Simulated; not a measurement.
System: Al₃Cu, space group P4/mmm (No. 123).

The given structure:
```xyz
4
Lattice="2.7797 0.0000 0.0000 0.0000 2.7797 0.0000 0.0000 0.0000 7.6030" Properties=species:S:1:pos:R:3 pbc="T T T"
Al    0.0000    0.0000    3.8015
Al    1.3899    1.3899    1.6780
Al    1.3899    1.3899    5.9250
Cu    0.0000    0.0000    0.0000
```

How it was computed, with an electronic-structure code: volume, enthalpy and cell of a crystal along a series of hydrostatic pressures at zero temperature, keeping its symmetry; changes are against the given cell; the k mesh follows the cell and the gap; plane waves with PAW datasets, Γ-centred k mesh. Level: PBEsol, no spin polarisation.

- wave cutoff: 420 eV
- occupations: Gaussian
- k mesh at zero pressure: 16×16×6
- smearing width at zero pressure: 0.1 eV

The change of b equals the change of a.

What does the calculation give for the volume change and change of a against applied pressure? The applied pressure takes the values −3, 0, 3, 8, 15, 30, 60 GPa.

The volume change falls from 3.30 % at applied pressure −3 GPa to −26.50 % at 60 GPa. The change of a falls from 1.06 % at applied pressure −3 GPa to −9.51 % at 60 GPa. The solid is metallic at every point.

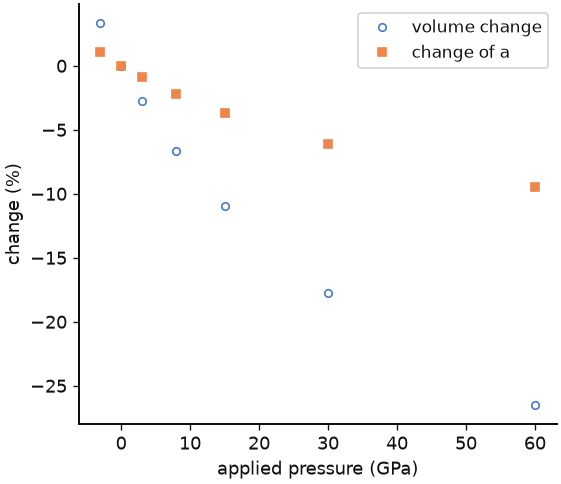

Timing: 7 timed runs behind this (inputs of 4 atoms) needed 28 to 40 s of wall time each (median 38 s), on one thread of Arm Neoverse V2 or Intel Xeon Platinum 8488C (Sapphire Rapids). Of these: PBEsol cell relaxation, 28 s. The hosts were shared with other jobs. The program was a development build.
